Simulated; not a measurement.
Sn$_{6}$Cl (slab)

```
Sn Cl
1.0
     6.51328    0.00000    0.00000
    -3.25664    6.01076    0.00000
     0.00000    0.00000   24.98626
Sn Cl
12 2
Direct
  0.14677 0.29355 0.32018
  0.14677 0.79355 0.32018
  0.64677 0.29355 0.32018
  0.64677 0.79355 0.32018
  0.26828 0.60910 0.42431
  0.32449 0.10618 0.42361
  0.74249 0.58523 0.42520
  0.82745 0.08612 0.42381
  0.47411 0.92223 0.53242
  0.41622 0.41033 0.55925
  0.96739 0.89938 0.53190
  0.93826 0.41219 0.52612
  0.23187 0.11729 0.63257
  0.48684 0.72103 0.62974
```

Method: DFT PBE+D3(BJ), scalar-relativistic, plane waves, PAW.

Core electrons are frozen (PAW), and the valence fields are smoothed inside the atomic spheres.

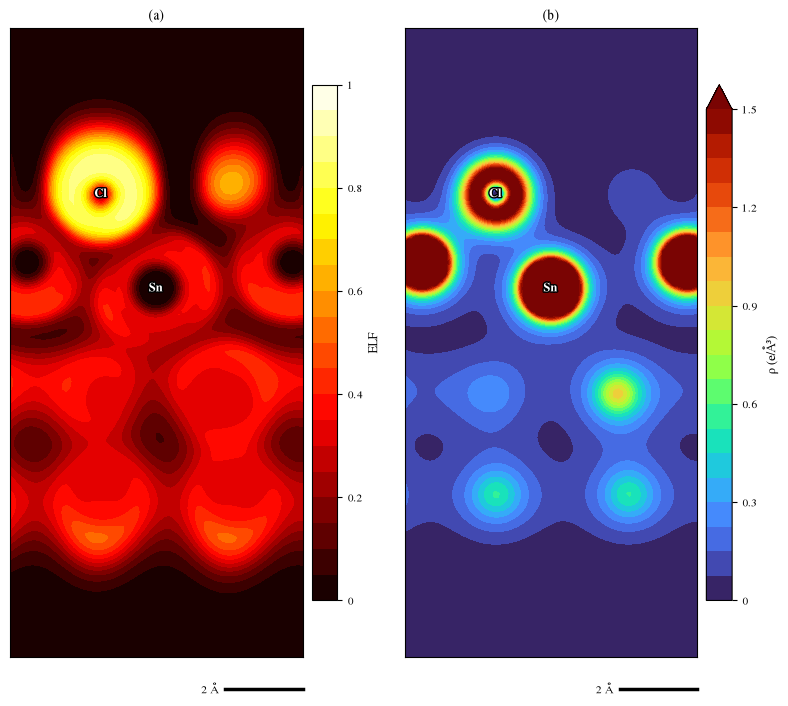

Figure 1. (a) electron localisation function; (b) valence electron density on the (100) plane of the calculation cell, a cut from vacuum to vacuum.

What do the fields say about this system?

Answer.
- Atoms in the plane: Sn and Cl.
- Atoms just off the plane (Sn, 0.3 Å away) can leave unmarked features too.
- Sn–Cl (2.81 Å): the density is about 0.25 e/Å³ at the midpoint; the ELF peaks at about 0.85 in the valence shell of Cl, 0.8 Å from its nucleus, and drops to about 0.20 between the two atoms: no shared electron pair shows on this line.
- The density dies away to nearly zero in the vacuum.
- The ELF also peaks beside Cl, away from the bonds: lone-pair regions.

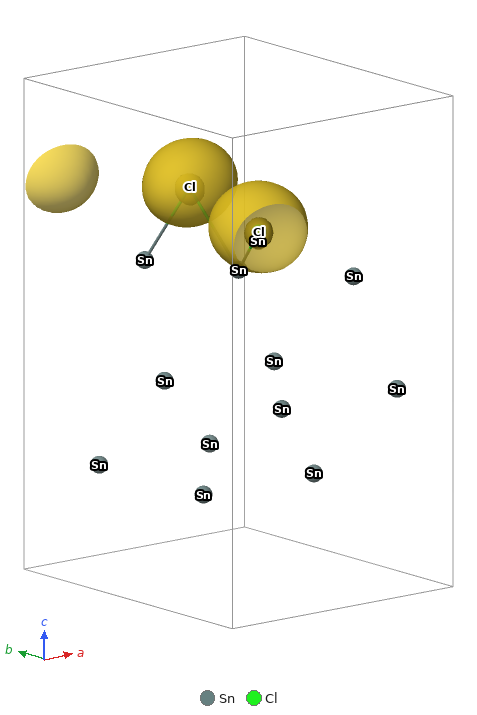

Figure 2. Isosurface of the electron localisation function at 0.7 (yellow), seen at an oblique angle. Only the valence region is drawn (cores and ρ < 0.01 e/Å³ removed). Sticks mark near contacts.

Where are the electrons localised?

Answer. The ELF exceeds this value in two regions wrapped around Cl (the valence shell of each), counted in one cell of 14 atoms. Counts are for one cell; the picture repeats the cell along the surface. Profiles from the grid: Sn–Cl (2.55 Å): the ELF peaks at about 0.85 in the valence shell of Cl, 0.8 Å from its nucleus, and is about 0.40 at the midpoint. Sn–Cl (2.63 Å): the ELF peaks at about 0.85 in the valence shell of Cl, 0.8 Å from its nucleus, and drops to about 0.20 between the two atoms: no localised pair shows between them.

Does the calculation give a band gap?

Answer. It has no gap at the Fermi level in this calculation.

Timing: the PBE+D3(BJ) relaxation behind this (14 atoms in its input) took 14 min of wall time on 4 threads of Arm Neoverse V2, with a peak memory of 2.3 GiB. The command was `dft run input.yaml --threads 4 --pin off --max-ram 10240MiB --backend cpu --events-out ev --progress --plain --runs-dir out`. The host was shared, and the program was a development build.
